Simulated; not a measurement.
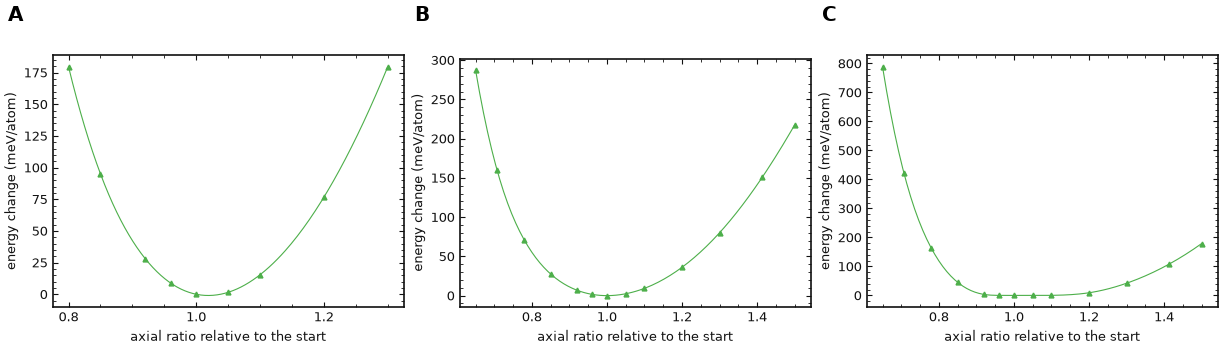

Each panel shows the energy change against relative axial ratio for one of these solids: CsAu, Pm-3m (No. 221), 38.6 Å³/atom, path tetragonal; CsO, Immm (No. 71), 26.1 Å³/atom, path axial; MgPd, Pm-3m (No. 221), 15.8 Å³/atom, path tetragonal.

How it was computed, with an electronic-structure code: deformation of a crystal at fixed volume, lengths along the axis scaled against those across it, fractional coordinates fixed, by plane-wave density functional theory with PAW datasets, free energies less that of the undisturbed cell, pressure positive in compression; scalar-relativistic. Level: r2SCAN, no spin polarisation.

> Which panel belongs to which solid?

A is CsO (energy change from 0 meV/atom to 180 meV/atom); B is CsAu (energy change from 0 meV/atom to 288 meV/atom); C is MgPd (energy change from 0 meV/atom to 789 meV/atom).

For CsAu, limits of the calculation: gap closes along the scan on a mesh chosen for the insulator; reference crystal is not relaxed.

For CsO, limits of the calculation: reference crystal is not relaxed; the atomic fractions, and in a volume scan the shape, are frozen while scaling, which makes layered, chain and framework solids too stiff.

For MgPd, limits of the calculation: reference crystal is not relaxed.

Time and hardware: 35 of the runs behind this (r2SCAN single point; inputs of 2 to 4 atoms) took 8.2 to 41 s of wall time each (median 27 s), on one thread of Arm Neoverse V1 or Arm Neoverse V2. Launch command: `dft run input.yaml --threads 1 --pin off --max-ram 2560MiB --backend cpu --events-out ev --progress --plain --runs-dir out`. The hosts were shared, and the program was a development build.
